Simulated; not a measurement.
**Two runs on Li₇Nb₈O₂₄**

System: Li₇Nb₈O₂₄ (defect cell, 39 atoms in the cell).
Method of the first run: DFT PBE, scalar-relativistic, plane waves, PAW, spin-polarised.

The structure derives from an entry of the Crystallography Open Database. Text and figures count atoms from 1; the logs count them from 0 in places.

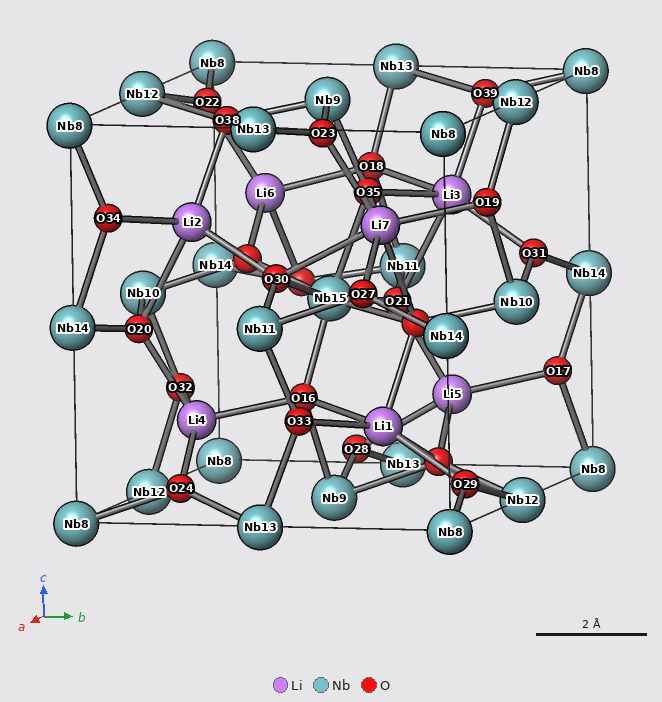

Fig. 1: The input geometry (ball-and-stick view of the cell of the calculation, seen slightly off an axis; atoms are numbered from 1 in the order of the input). An atom can appear more than once, as a periodic image.

### The input, the first run
```yaml
crystal:
  lattice:
    - [-5.1378, -2.96631, 4.499567]
    - [5.1378, -2.96631, 4.499567]
    - [0.0, 5.93262, 4.499567]
  atoms:
    - { symbol: Li, position: [0.7137083618, 0.7140025066, 0.2104901181] }
    - { symbol: Li, position: [0.7134104563, 0.2107865672, 0.7132521979] }
    - { symbol: Li, position: [0.2104969243, 0.7140809145, 0.7133777865] }
    - { symbol: Li, position: [0.7079719196, 0.2127464101, 0.2153050867] }
    - { symbol: Li, position: [0.2154630242, 0.7084390936, 0.2124334538] }
    - { symbol: Li, position: [0.2124558134, 0.2155454939, 0.7077882267] }
    - { symbol: Li, position: [0.7166301808, 0.7169572985, 0.7163217741] }
    - { symbol: Nb, position: [-0.0043380012, -0.0036742797, -0.0042341646] }
    - { symbol: Nb, position: [0.495378731, 0.495734581, -0.0078694185] }
    - { symbol: Nb, position: [0.4952132734, -0.00730147, 0.4949894961] }
    - { symbol: Nb, position: [-0.0077325455, 0.4954763772, 0.4951849632] }
    - { symbol: Nb, position: [0.488318862, -0.0028048125, -0.0043407151] }
    - { symbol: Nb, position: [-0.0041290096, 0.488681792, -0.0032860063] }
    - { symbol: Nb, position: [-0.0031448318, -0.0039297542, 0.4881477216] }
    - { symbol: Nb, position: [0.4930293278, 0.4933538579, 0.4929226928] }
    - { symbol: O, position: [0.5810767932, 0.4506314235, 0.256374634], spin: 0.2 }
    - { symbol: O, position: [0.0809032864, 0.94001249, 0.2552740699], spin: 0.06 }
    - { symbol: O, position: [0.0812458406, 0.4502187911, 0.7586687647] }
    - { symbol: O, position: [0.5823997026, 0.9521307358, 0.7578227934] }
    - { symbol: O, position: [0.7587155277, 0.0815348045, 0.4498405612] }
    - { symbol: O, position: [0.2564509051, 0.5812862181, 0.4501954168], spin: 0.2 }
    - { symbol: O, position: [0.2553779048, 0.0809590911, 0.939659074], spin: 0.06 }
    - { symbol: O, position: [0.7579220085, 0.5826421421, 0.9515192095] }
    - { symbol: O, position: [0.9399272931, 0.2557363324, 0.0808936378], spin: 0.06 }
    - { symbol: O, position: [0.4502050054, 0.7590579367, 0.0811980465] }
    - { symbol: O, position: [0.4503899074, 0.2568136857, 0.5809207123], spin: 0.2 }
    - { symbol: O, position: [0.9518452326, 0.7582255692, 0.5822595218] }
    - { symbol: O, position: [0.2555649945, 0.4646601347, 0.076264503], spin: 0.08 }
    - { symbol: O, position: [0.7574943453, 0.9482441346, 0.0773415685], spin: 0.07 }
    - { symbol: O, position: [0.7556752594, 0.4507186394, 0.5829620592] }
    - { symbol: O, position: [0.2577721777, 0.9493065459, 0.5793763665] }
    - { symbol: O, position: [0.4635880014, 0.0766219957, 0.2555338535], spin: 0.07 }
    - { symbol: O, position: [0.9486840238, 0.5796945744, 0.2577414702] }
    - { symbol: O, position: [0.9476733853, 0.077516897, 0.7574392547], spin: 0.08 }
    - { symbol: O, position: [0.450246162, 0.5832751425, 0.7555917489] }
    - { symbol: O, position: [0.0762138087, 0.2559314325, 0.4636546613], spin: 0.07 }
    - { symbol: O, position: [0.5829459945, 0.7560217563, 0.4502958865] }
    - { symbol: O, position: [0.5792964471, 0.2581742098, 0.9488262277] }
    - { symbol: O, position: [0.0770032471, 0.7578272287, 0.9475496779], spin: 0.08 }
magnetization:
  spin_polarized: true
basis:
  ecutwfc: 420
  fft_grid_basis: typed
kpoints:
  mp_grid: { grid: [3, 3, 3] }
hamiltonian:
  xc: pbe
  pseudopotentials: { kind: paw }
scf:
  occupations: { method: gaussian, width: 0.05 }
output:
  forces: true
  stress: false
  eigenvalues: true
  bader: true
  write_density: true
  volumetric_format: npy
  populations: true
```

Command:
```bash
dft run input.yaml --threads 4 --pin off --max-ram 10240MiB --backend cpu --events-out ev --progress --plain --runs-dir out
```

Hardware: 4 threads of AMD EPYC (Zen 5), 32 GiB of memory available, shared host.

### Output, shortened to warnings, some set-up lines, iterations and results (the first run)
```
Basis set: ecut = 420 eV, 8037 PW (Γ), exchange–correlation on 100×100×100 points (8 copies of the dense FFT grid, shifted against one another)
Symmetry: 1 space group operations
k-points: 14 of 27 (time reversal used)
Initial density: superposition of atomic densities (chi_scale 0.1, normalization cell, long waves kept (reshape's long-wave potential 0.06 eV rms))
[...]
SCF iter   1: F=—  HF=-51485.560564 eV  |F-HF|=—  |Δ(HF+E_count)|=         —  Δρ=4.22e-2 (↑4.13e-2 ↓4.22e-2)  dr2=3.30e1  dr2_m=1.40e-1  M=0.998 μB ∫|m|=1.154 μB  β_m=0.30  …
SCF iter   2: F=—  HF=-51491.173241 eV  |F-HF|=—  |Δ(HF+E_count)|=    5.61e0  Δρ=2.57e-2 (↑2.48e-2 ↓2.57e-2)  dr2=1.20e1  dr2_m=6.61e-2  M=1.000 μB ∫|m|=1.150 μB  β_m=0.47  …
SCF iter   3: F=—  HF=-51504.819238 eV  |F-HF|=—  |Δ(HF+E_count)|=    1.36e1  Δρ=1.39e-2 (↑1.33e-2 ↓1.39e-2)  dr2=3.07e0  dr2_m=1.52e-2  M=1.000 μB ∫|m|=1.164 μB  β_m=0.73  …
SCF iter   4: F=—  HF=-51507.264654 eV  |F-HF|=—  |Δ(HF+E_count)|=    2.45e0  Δρ=4.73e-3 (↑4.73e-3 ↓4.59e-3)  dr2=3.25e-1  dr2_m=9.40e-3  M=0.973 μB ∫|m|=1.162 μB  β_m=0.87  …
SCF iter   5: F=—  HF=-51507.545672 eV  |F-HF|=—  |Δ(HF+E_count)|=   2.81e-1  Δρ=2.26e-3 (↑1.93e-3 ↓2.26e-3)  dr2=1.06e-1  dr2_m=2.67e-3  M=0.999 μB ∫|m|=1.207 μB  β_m=0.86  …
[... 12 lines ...]
SCF iter  18: F=—  HF=-51507.537430 eV  |F-HF|=—  |Δ(HF+E_count)|=  2.76e-10  Δρ=1.71e-6 (↑1.11e-6 ↓1.71e-6)  dr2=3.47e-8  dr2_m=1.08e-9  M=0.997 μB ∫|m|=1.206 μB  β_m=0.75  …
SCF iter  19: F=—  HF=-51507.537430 eV  |F-HF|=—  |Δ(HF+E_count)|=  9.17e-10  Δρ=1.47e-6 (↑5.73e-7 ↓1.47e-6)  dr2=1.70e-8  dr2_m=1.32e-9  M=0.997 μB ∫|m|=1.206 μB  β_m=0.82  …
SCF iter  20: F=—  HF=-51507.537430 eV  |F-HF|=—  |Δ(HF+E_count)|=  3.27e-10  Δρ=6.57e-7 (↑3.02e-7 ↓6.57e-7)  dr2=4.14e-9  dr2_m=2.97e-10  M=0.997 μB ∫|m|=1.206 μB  β_m=0.88  …
SCF iter  21: F=-51507.537430 eV  HF=-51507.537430 eV  |F-HF|=4.37e-10  |Δ(HF+E_count)|=  1.67e-10  Δρ=2.53e-7 (↑2.01e-7 ↓2.53e-7)  dr2=1.12e-9  dr2_m=2.63e-11  M=0.997 μB …
SCF 1 converged in 21 iterations: F = -51507.537430 eV  dr2 = 1.12e-9
SCF converged after 21 iterations
Magnetization: 0.9973 μB (134.9987 up, 134.0013 down)
Absolute magnetization: 1.2066 μB (∫|ρ↑−ρ↓|, with the PAW one-centre terms)
Spin contamination: 0.0021 ħ² per cell (⟨S²⟩ above its minimum at these occupations)
Per-site moments (μB) at R_I (Å): [(8.913499157386557e-5, 0.8239186131450065), (8.826853450548106e-5, 0.8243650923719823), (8.005616437386358e-5, 0.8241872829319056), (-7.298215915996017e-6, 0.8192211127972071), (-7.607333730262683e-6, 0.8183459359090101), (-5.383613019792886e-6, …
Free energy (F): -51507.537430 eV
Harris-Foulkes:  -51507.537430 eV  (|F-HF|=4.37e-10)
Internal energy: -51507.514544 eV  (E = F + TS)
E sigma→0 (E₀):  -51507.525987 eV
Entropy (-TS):   -0.022886 eV (-0.587 meV/atom)
Fermi energy:    7.490064 eV
--- Per-component energies (eV) ---
  E_band       = -1975.025819
  E_kinetic    = 7536.425454
  E_local      = -16907.766003  (includes V_loc(G=0)·N_el)
  E_nonlocal   = 1835.053671
  E_hartree    = 5714.130539
  E_xc         = -3262.833024
  E_vxc        = -4075.231514  (∫ρ·V_xc dr)
  E_paw        = -28516.108709  (= ΣΔE_a)
  E_vpaw       = -1791.828531  (= ΣTr[D̂ρ^β])
  E_aug_tail   = 0.059445  (compensation charges beyond the density's cutoff)
  E_ewald      = -17906.475917
[...]
```

For the second run the input was changed thus:
```diff
+total_charge: -1
```

What does this change do to the results?

The total energies belong to different systems, so their difference says nothing on which is more stable or more accurate. A gap of 3.37 eV opens on the mesh, where the first run has none. The net moment of the cell goes from 1.00 to 0.00 μB. The largest force goes from 0.016 to 0.447 eV/Å. A charged cell is computed with a uniform neutralising background, so its energy and pressure depend on the cell and aren't those of a real crystal. The SCF takes 14 iterations against 21.

### Output, shortened to warnings, some set-up lines, iterations and results (the second run)
```
WARN: the starting moments were not kept: the SCF closed with an absolute magnetisation of 2.4e-6 μB, where they sum to 1.23 μB in size (12 sites). That is at most 0.1 of that sum. Measured as dr2_m measures the in/out step, that magnetisation stands 3.7e-13 eV from none, at or under the dr2_threshold of 1.0e-7 eV: it is no larger than a step whose dr2_m would equal this threshold. The system may …
Basis set: ecut = 420 eV, 8037 PW (Γ), exchange–correlation on 100×100×100 points (8 copies of the dense FFT grid, shifted against one another)
Symmetry: 1 space group operations
k-points: 14 of 27 (time reversal used)
Initial density: superposition of atomic densities (chi_scale 0.1, normalization cell, long waves kept (reshape's long-wave potential 0.06 eV rms))
[...]
SCF iter   1: F=—  HF=-51474.587339 eV  |F-HF|=—  |Δ(HF+E_count)|=         —  Δρ=3.95e-2 (↑3.93e-2 ↓3.95e-2)  dr2=2.92e1  dr2_m=1.16e-1  M=0.000 μB ∫|m|=0.164 μB  β_m=0.30  …
SCF iter   2: F=—  HF=-51480.975518 eV  |F-HF|=—  |Δ(HF+E_count)|=    6.39e0  Δρ=2.37e-2 (↑2.19e-2 ↓2.37e-2)  dr2=7.84e0  dr2_m=6.13e-2  M=0.000 μB ∫|m|=0.127 μB  β_m=0.42  …
SCF iter   3: F=—  HF=-51495.317093 eV  |F-HF|=—  |Δ(HF+E_count)|=    1.43e1  Δρ=1.42e-2 (↑1.30e-2 ↓1.42e-2)  dr2=2.42e0  dr2_m=1.34e-2  M=0.000 μB ∫|m|=0.071 μB  β_m=0.71  …
SCF iter   4: F=—  HF=-51499.856587 eV  |F-HF|=—  |Δ(HF+E_count)|=    4.54e0  Δρ=4.29e-3 (↑4.29e-3 ↓4.20e-3)  dr2=1.83e-1  dr2_m=2.10e-5  M=0.000 μB ∫|m|=0.013 μB  β_m=0.80  …
SCF iter   5: F=—  HF=-51499.979216 eV  |F-HF|=—  |Δ(HF+E_count)|=   1.23e-1  Δρ=1.61e-3 (↑1.57e-3 ↓1.61e-3)  dr2=4.55e-2  dr2_m=1.31e-5  M=0.000 μB ∫|m|=0.005 μB  β_m=0.76  …
[... 5 lines ...]
SCF iter  11: F=—  HF=-51499.977764 eV  |F-HF|=—  |Δ(HF+E_count)|=   2.73e-6  Δρ=1.87e-5 (↑1.85e-5 ↓1.87e-5)  dr2=5.17e-6  dr2_m=8.78e-10  M=0.000 μB ∫|m|=0.000 μB  β_m=0.68  …
SCF iter  12: F=—  HF=-51499.977764 eV  |F-HF|=—  |Δ(HF+E_count)|=   1.07e-7  Δρ=3.70e-6 (↑3.54e-6 ↓3.70e-6)  dr2=2.73e-7  dr2_m=1.29e-10  M=0.000 μB ∫|m|=0.000 μB  β_m=0.78  …
SCF iter  13: F=—  HF=-51499.977765 eV  |F-HF|=—  |Δ(HF+E_count)|=   3.23e-7  Δρ=1.53e-6 (↑1.53e-6 ↓1.53e-6)  dr2=4.18e-8  dr2_m=9.92e-13  M=0.000 μB ∫|m|=0.000 μB  β_m=0.79  …
SCF iter  14: F=-51499.977765 eV  HF=-51499.977765 eV  |F-HF|=2.62e-10  |Δ(HF+E_count)|=   2.88e-8  Δρ=6.63e-7 (↑6.63e-7 ↓6.50e-7)  dr2=8.76e-9  dr2_m=2.17e-12  M=0.000 μB …
SCF 1 converged in 14 iterations: F = -51499.977765 eV  dr2 = 8.76e-9
WARN: the starting moments were not kept: the SCF closed with an absolute magnetisation of 2.4e-6 μB, where they sum to 1.23 μB in size (12 sites). That is at most 0.1 of that sum. Measured as dr2_m measures the in/out step, that magnetisation stands 3.7e-13 eV from none, at or under the …
SCF converged after 14 iterations
Magnetization: 0.0000 μB (135.0000 up, 135.0000 down)
Absolute magnetization: 0.0000 μB (∫|ρ↑−ρ↓|, with the PAW one-centre terms)
Spin contamination: 0.0000 ħ² per cell (⟨S²⟩ above its minimum at these occupations)
[...]
```

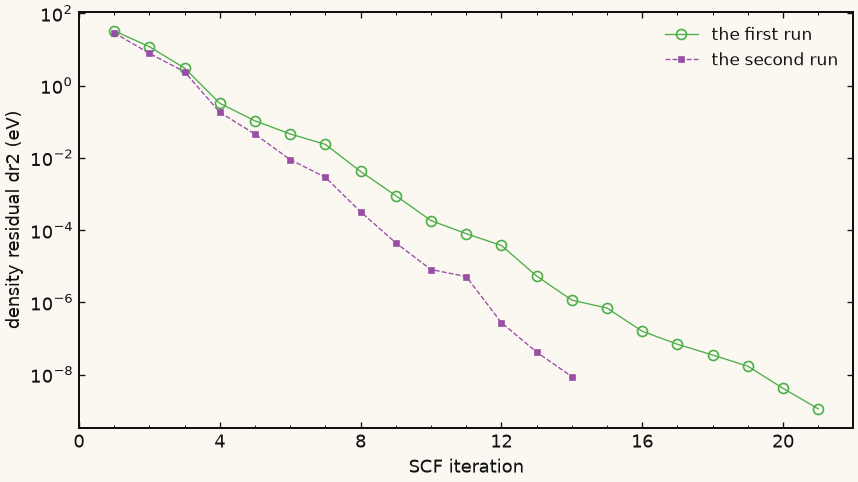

Fig. 2: Convergence of the two runs: density residual dr2 against the SCF iteration. The first run takes 21 iterations in all, and the second run takes 14.

### The two runs side by side

```csv
quantity,the first run,the second run
outcome,converged,converged
free energy per atom (eV),−1320.7061,−1320.5123
"energy per atom, smearing taken to zero (eV)",−1320.7058,−1320.5123
gap on the mesh (eV),0.00,3.37
net moment of the cell (μB),1.00,0.00
absolute moment of the cell (μB),1.21,0.00
largest force (eV/Å),0.016,0.447
SCF iterations,21,14
irreducible k-points,14,14
plane waves at Γ,8037,8037
wall time (shared host),1.9 min,96 s
```

For the second run: Warnings: starting moments were lost or changed. The cell is charged and computed with a neutralising background, so its energy and pressure depend on the cell and aren't those of a real crystal.
